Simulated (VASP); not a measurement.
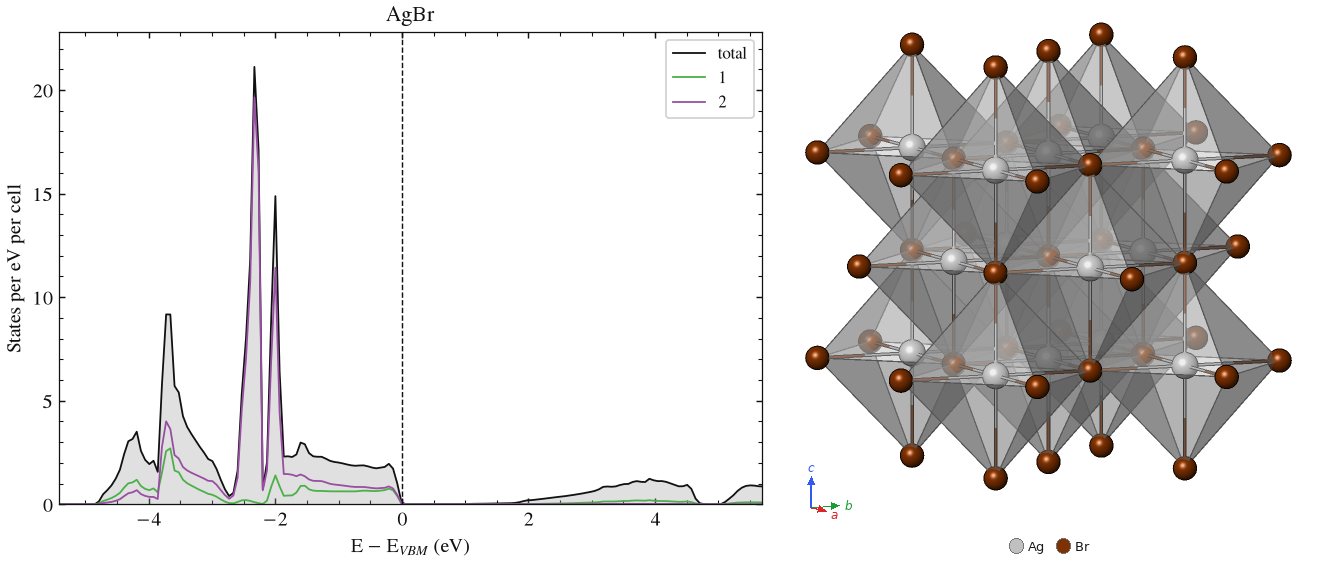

Density of states, beside the structure. Energies are counted from the top of the valence band. The partial curves are projected inside the PAW spheres; the rest of the total lies in parts that aren't drawn and between the spheres.

The material is rocksalt AgBr, space group Fm-3m (No. 225), 2 atoms in the primitive cell; cubic a = 5.843 Å.

Level of theory: PBE, VASP PAW PBE potentials, release 64 (Ag, Br), no spin polarisation, no spin-orbit coupling, 8×8×8 k mesh in the self-consistent step, 520 eV cutoff, Gaussian smearing of 0.02 eV; code VASP 6.6.1.

> Assign each number in the legend. The candidates: Ag d, Br p.

1 is Br p; 2 is Ag d.

> Metal or insulator, going by the density of states?

There is a gap; over the k points computed it is 0.69 eV.

The density of states was taken on a 12×12×12 mesh. Spin-orbit coupling is left out, which matters for Br. LDA, GGA and most meta-GGA functionals understate gaps. The cell was derived from a database entry in an earlier step, so it needn't be the measured one.

The VASP run behind this (2 atoms in its input) needed 76 s on one MPI rank of AMD EPYC 7R13 (Zen 3). The command was `mpirun -np 1 vasp_std > vasp.out`. The host was shared with other jobs.
